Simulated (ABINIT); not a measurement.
Run report: Al2Ru, optical-spectrum calculation (part 2 of 2)

The same run, continued: Al2Ru (I4/mmm, 3 atoms in the cell); Kohn-Sham DFT of a periodic cell, LDA, PseudoDojo NC SR LDA v0.4.1 standard, no spin polarisation (ABINIT 10.8.3); cutoff 952.4 eV, 20×20×20 k-mesh, methfessel-paxton of 0.1 eV. The structure derives from a Materials Project entry.

Geometry of the input (Å; fractional positions):
```
-1.5604  1.5604  4.2218
1.5604  -1.5604  4.2218
1.5604  1.5604  -4.2218
Ru 0.0000  0.0000  0.0000
Al 0.3408  0.3408  -0.0000
Al 0.6592  0.6592  0.0000
```

What the program printed, continued
```
 Integrated electronic density in atomic spheres:
 ------------------------------------------------
 Atom  Sphere_radius  Integrated_density
    1        2.00000         12.94570673
    2        2.00000          0.99187150
    3        2.00000          0.99187150
================================================================================

 ----iterations are completed or convergence reached----

 Mean square residual over all n,k,spin=   18.402E-08; max=  34.492E-05
 reduced coordinates (array xred) for    3 atoms
       0.000000000000      0.000000000000      0.000000000000
       0.340797810000      0.340797810000      0.000000000000
       0.659202190000      0.659202190000      0.000000000000
 rms dE/dt=  1.6500E-02; max dE/dt=  2.0209E-02; dE/dt below (all hartree)
    1       0.000000000000      0.000000000000      0.000000000000
    2      -0.020208567675     -0.020208567675      0.020208567675
    3       0.020208567675      0.020208567675     -0.020208567675

 cartesian coordinates (angstrom) at end:
    1      0.00000000000000     0.00000000000000     0.00000000000000
    2     -0.00000000000000     0.00000000000000     2.87756419653695
    3     -0.00000000000000     0.00000000000000     5.56604697730525

 cartesian forces (hartree/bohr) at end:
    1     -0.00000000000000    -0.00000000000000    -0.00000000000000
    2      0.00000000000000    -0.00000000000000     0.00253301893016
    3     -0.00000000000000     0.00000000000000    -0.00253301893016
 frms,max,avg= 1.1940766E-03 2.5330189E-03   0.000E+00  0.000E+00  0.000E+00 h/b

 cartesian forces (eV/Angstrom) at end:
    1     -0.00000000000000    -0.00000000000000    -0.00000000000000
    2      0.00000000000000    -0.00000000000000     0.13025307043400
    3     -0.00000000000000     0.00000000000000    -0.13025307043400
 frms,max,avg= 6.1401886E-02 1.3025307E-01   0.000E+00  0.000E+00  0.000E+00 e/A
 length scales=  9.002214490100  9.002214490100  9.002214490100 bohr
              =  4.763766752590  4.763766752590  4.763766752590 angstroms
 Fermi (or HOMO) energy (hartree) =   0.43418   Average Vxc (hartree)=  -0.43968
 Eigenvalues (hartree) for nkpt= 641  k points:
 kpt#   1, nband= 15, wtk=  0.00013, kpt=  0.0000  0.0000  0.0000 (reduced coord)
  -2.22944   -1.12985   -1.12985   -1.12727    0.03218    0.23365    0.29210    0.35971
   0.35974    0.35974    0.39823    0.52007    0.60843    0.65680    0.65846
      occupation numbers for kpt#   1
   2.00000    2.00000    2.00000    2.00000    2.00000    2.00000    2.00000    2.00000
   2.00000    2.00000    2.00000    0.00000    0.00000    0.00000    0.00000
 prteigrs : prtvol=0 or 1, do not print more k-points.

--- !EnergyTerms
iteration_state     : {dtset: 1, }
comment             : Components of total free energy in Hartree
kinetic             :  3.45455678734367E+01
hartree             :  2.86530827971951E+01
xc                  : -1.93615856801697E+01
Ewald energy        : -6.88455776906083E+01
psp_core            :  1.70093452354190E+00
local_psp           : -9.09979734664131E+01
non_local_psp       :  8.37297125291861E+00
internal            : -1.05932580390099E+02
'-kT*entropy'       :  1.59049009985286E-05
total_energy        : -1.05932564485198E+02
total_energy_eV     : -2.88257192823401E+03
band_energy         : -7.14784968734455E+00
...

 Cartesian components of stress tensor (hartree/bohr^3)
  sigma(1 1)=  1.97991200E-04  sigma(3 2)=  0.00000000E+00
  sigma(2 2)=  1.97991200E-04  sigma(3 1)=  0.00000000E+00
  sigma(3 3)=  2.41229536E-04  sigma(2 1)=  0.00000000E+00

-Cartesian components of stress tensor (GPa)         [Pressure= -6.2491E+00 GPa]
- sigma(1 1)=  5.82510223E+00  sigma(3 2)=  0.00000000E+00
- sigma(2 2)=  5.82510223E+00  sigma(3 1)=  0.00000000E+00
- sigma(3 3)=  7.09721799E+00  sigma(2 1)=  0.00000000E+00

================================================================================
== DATASET  2 ==================================================================

--- !DatasetInfo
iteration_state: {dtset: 2, }
dimensions: {natom: 3, nkpt: 641, mband: 23, nsppol: 1, nspinor: 1, nspden: 1, mpw: 2764, }
cutoff_energies: {ecut:  35.0, pawecutdg:  -1.0, }
electrons: {nelect:   2.20000000E+01, charge:   0.00000000E+00, occopt:   6.00000000E+00, tsmear:   3.67493222E-03, }
meta: {optdriver: 0, ionmov: 0, optcell: 0, iscf: -3, paral_kgb: 0, }
...

 mkfilename : getden/=0, take file _DEN from output of DATASET   1.

 Exchange-correlation functional for the present dataset will be:
  LDA: Perdew-Wang 92 LSD fit to Ceperley-Alder data - ixc=7
  J.P.Perdew and Y.Wang, PRB 45, 13244 (1992)

 Real(R)+Recip(G) space primitive vectors, cartesian coordinates (Bohr,Bohr^-1):
 R(1)= -2.9487695  2.9487695  7.9780563  G(1)=  0.0000000  0.1695623  0.0626719
 R(2)=  2.9487695 -2.9487695  7.9780563  G(2)=  0.1695623  0.0000000  0.0626719
 R(3)=  2.9487695  2.9487695 -7.9780563  G(3)=  0.1695623  0.1695623  0.0000000
 Unit cell volume ucvol=  2.7748451E+02 bohr^3
 Angles (23,13,12)=  1.41758456E+02  1.41758456E+02  5.51928116E+01 degrees

 getcut: wavevector=  0.0000  0.0000  0.0000  ngfft=  48  48  48
         ecut(hartree)=     35.000   => boxcut(ratio)=   2.00236
--------------------------------------------------------------------------------

================================================================================

--- !BeginCycle
iteration_state: {dtset: 2, }
solver: {iscf: -3, nstep: 120, nline: 4, wfoptalg: 0, }
tolerances: {tolwfr: 1.00E-12, }
...

     iter   Etot(hartree)      deltaE(h)  residm     vres2
 Non-SCF case, kpt    1 (  0.00000  0.00000  0.00000), residuals and eigenvalues=
  6.34E-13  3.39E-13  4.18E-13  4.18E-13  2.75E-13  4.34E-13  2.25E-13  3.93E-13
  1.34E-13  1.31E-13  3.05E-13  9.97E-13  5.92E-13  1.34E-13  9.13E-13  4.33E-13
  8.79E-13  4.84E-13  2.89E-13  9.13E-12  1.55E-07  1.32E-04  1.95E-04
 -2.2294E+00 -1.1299E+00 -1.1299E+00 -1.1273E+00  3.2181E-02  2.3365E-01
  2.9210E-01  3.5971E-01  3.5974E-01  3.5974E-01  3.9823E-01  5.2007E-01
  6.0843E-01  6.5676E-01  6.5676E-01  6.6019E-01  6.6019E-01  7.1269E-01
  8.8028E-01  8.9337E-01  1.0337E+00  1.0951E+00  1.1112E+00
 prteigrs : prtvol=0 or 1, do not print more k-points.

--- !ResultsGS
iteration_state: {dtset: 2, }
comment   : Summary of ground state results
lattice_vectors:
- [ -2.9487695,   2.9487695,   7.9780563, ]
- [  2.9487695,  -2.9487695,   7.9780563, ]
- [  2.9487695,   2.9487695,  -7.9780563, ]
lattice_lengths: [   9.00221,    9.00221,    9.00221, ]
lattice_angles: [141.758, 141.758,  55.193, ] # degrees, (23, 13, 12)
lattice_volume:   2.7748451E+02
convergence: {deltae:  0.000E+00, res2:  0.000E+00, residm:  9.998E-13, diffor:  0.000E+00, }
etotal    :  -1.05932564E+02
entropy   :   0.00000000E+00
fermie    :   4.34182912E-01
cartesian_stress_tensor: null
pressure_GPa: null
xred      :
- [  0.0000E+00,   0.0000E+00,   0.0000E+00, Ru]
- [  3.4080E-01,   3.4080E-01,   9.8116E-19, Al]
- [  6.5920E-01,   6.5920E-01,   1.8979E-18, Al]
cartesian_forces: null
force_length_stats: {min: null, max: null, mean: null, }
...

 Integrated electronic density in atomic spheres:
 ------------------------------------------------
 Atom  Sphere_radius  Integrated_density
    1        2.00000         12.94570671
    2        2.00000          0.99187149
    3        2.00000          0.99187149
================================================================================

 ----iterations are completed or convergence reached----

 Mean square residual over all n,k,spin=   48.347E-14; max=  99.980E-14
 reduced coordinates (array xred) for    3 atoms
       0.000000000000      0.000000000000      0.000000000000
       0.340797810000      0.340797810000      0.000000000000
       0.659202190000      0.659202190000      0.000000000000

 cartesian coordinates (angstrom) at end:
    1      0.00000000000000     0.00000000000000     0.00000000000000
    2     -0.00000000000000     0.00000000000000     2.87756419653695
    3     -0.00000000000000     0.00000000000000     5.56604697730525
 length scales=  9.002214490100  9.002214490100  9.002214490100 bohr
              =  4.763766752590  4.763766752590  4.763766752590 angstroms
 Eigenvalues (hartree) for nkpt= 641  k points:
 kpt#   1, nband= 23, wtk=  0.00013, kpt=  0.0000  0.0000  0.0000 (reduced coord)
  -2.22944   -1.12985   -1.12985   -1.12727    0.03218    0.23365    0.29210    0.35971
   0.35974    0.35974    0.39823    0.52007    0.60843    0.65676    0.65676    0.66019
   0.66019    0.71269    0.88028    0.89337    1.03374    1.09508    1.11124
      occupation numbers for kpt#   1
   2.00000    2.00000    2.00000    2.00000    2.00000    2.00000    2.00000    2.00000
   2.00000    2.00000    2.00000    0.00000    0.00000    0.00000    0.00000    0.00000
   0.00000    0.00000    0.00000    0.00000    0.00000    0.00000    0.00000
 prteigrs : prtvol=0 or 1, do not print more k-points.

--- !EnergyTerms
iteration_state     : {dtset: 2, }
comment             : Components of total free energy in Hartree
kinetic             :  3.45455677194256E+01
hartree             :  2.86530827971951E+01
xc                  : -1.93615856801697E+01
Ewald energy        : -6.88455776906083E+01
psp_core            :  1.70093452354190E+00
local_psp           : -9.09979734664131E+01
non_local_psp       :  8.37297118196580E+00
internal            : -1.05932580615063E+02
'-kT*entropy'       :  1.59049012695253E-05
total_energy        : -1.05932564710161E+02
...

--- !EnergyTermsDC
iteration_state     : {dtset: 2, }
comment             : '"Double-counting" decomposition of free energy'
band_energy         : -7.14784968964167E+00
Ewald energy        : -6.88455776906083E+01
psp_core            :  1.70093452354190E+00
xc_dc               : -3.16400875333837E+01
internal            : -1.05932580390092E+02
'-kT*entropy'       :  1.59049012695253E-05
total_energy_dc     : -1.05932564485190E+02
...

================================================================================
== DATASET  3 ==================================================================

--- !DatasetInfo
iteration_state: {dtset: 3, }
dimensions: {natom: 3, nkpt: 641, mband: 19, nsppol: 1, nspinor: 1, nspden: 1, mpw: 2764, }
cutoff_energies: {ecut:  35.0, pawecutdg:  -1.0, }
electrons: {nelect:   2.20000000E+01, charge:   0.00000000E+00, occopt:   6.00000000E+00, tsmear:   3.67493222E-03, }
meta: {optdriver: 8, wfk_task: 7, }
...

 mkfilename : getwfk/=0, take file _WFK from output of DATASET   2.

 Exchange-correlation functional for the present dataset will be:
  LDA: Perdew-Wang 92 LSD fit to Ceperley-Alder data - ixc=7
  J.P.Perdew and Y.Wang, PRB 45, 13244 (1992)

--------------------------------------------------------------------------------

 Computation of velocity matrix elements (DDK)

 Parameters extracted from the Abinit header:
    ecut:     35.0
    nkpt:    8000
    mband:   23
    nsppol:  1
    nspinor: 1
    useylm:  0
    inclvkb: 2
    bmin: 1, bmax: 23
    Computing diagonal and off-diagonal matrix elements
    Between band index bmin: 1, bmax: 23

== END DATASET(S) ==============================================================
================================================================================

 -outvars: echo values of variables after computation  --------
            acell      9.0022144901E+00  9.0022144901E+00  9.0022144901E+00 Bohr
           etotal1    -1.0593256449E+02
           etotal2    -1.0593256449E+02
           etotal3     0.0000000000E+00
            fcart1    -1.9609574725E-19 -5.1535457583E-20 -0.0000000000E+00
                       4.2398356967E-19 -1.1661796166E-18  2.5330189302E-03
                      -2.2788782242E-19  1.2177150742E-18 -2.5330189302E-03
            fcart3     0.0000000000E+00  0.0000000000E+00  0.0000000000E+00
                       0.0000000000E+00  0.0000000000E+00  0.0000000000E+00
                       0.0000000000E+00  0.0000000000E+00  0.0000000000E+00
            rprim     -3.2756045790E-01  3.2756045790E-01  8.8623264030E-01
                       3.2756045790E-01 -3.2756045790E-01  8.8623264030E-01
                       3.2756045790E-01  3.2756045790E-01 -8.8623264030E-01
           strten1     1.9799120045E-04  1.9799120045E-04  2.4122953644E-04
                       0.0000000000E+00  0.0000000000E+00  0.0000000000E+00
           strten3     0.0000000000E+00  0.0000000000E+00  0.0000000000E+00
                       0.0000000000E+00  0.0000000000E+00  0.0000000000E+00
           xangst      0.0000000000E+00  0.0000000000E+00  0.0000000000E+00
                      -1.2064951244E-16  1.2371156439E-16  2.8775641965E+00
                      -1.7219468337E-17  2.3142368333E-17  5.5660469773E+00
             xred      0.0000000000E+00  0.0000000000E+00  0.0000000000E+00
                       3.4079781000E-01  3.4079781000E-01  9.8116172815E-19
                       6.5920219000E-01  6.5920219000E-01  1.8978524538E-18
 Calculation completed.
```

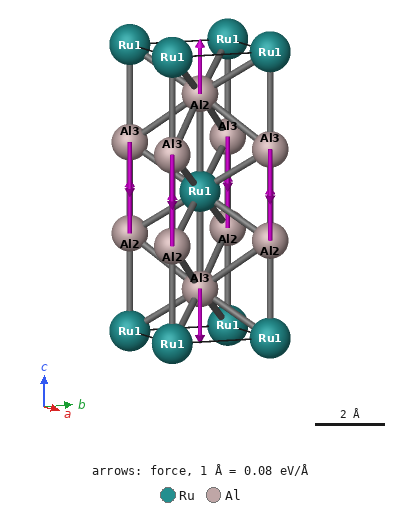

Forces on the atoms as pink arrows (ball-and-stick view of the cell 2 times as large as that of the calculation, set on its symmetry axes, seen slightly off an axis; atoms are numbered from 1 in the order of the input). The largest act on Al2, Al3 (0.13 eV/Å). The geometry is not a stationary point of this energy.

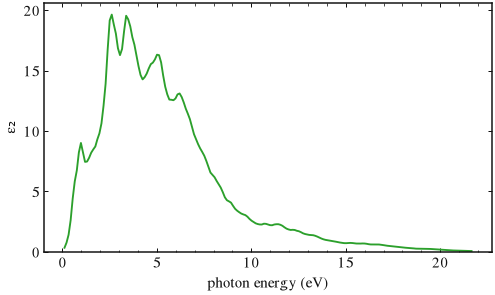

Imaginary part of the dielectric function (first component that the program prints). The highest peak, 19.6, lies at 2.61 eV.

Summary

| quantity | value |
| --- | --- |
| outcome | converged |
| space group (tolerance 0.01 Å) | I4/mmm (139) |
| electrons treated | 22 |
| free energy | −2882.5719 eV |
| Fermi energy of the self-consistent step | 11.815 eV |
| gap on the k-point mesh | none (metallic) |
| pressure | −6.25 GPa |
| largest force (length of the vector) | 0.130 eV/Å |
| hardware | 4 threads of Intel Xeon (Sapphire Rapids), 32 GiB of memory available, shared host |
| wall time | 12 min (CPU time 47 min) |
| peak memory | 11 GiB |

Notes

Further notes kept with the run: Slow version without MPI-IO support. Processors send data to master. Points of doubt noted for this run: cutoff too low for stress; no intraband term. The cell is under a tension of 6.2 GPa at this level, so it is not at its volume of zero pressure.
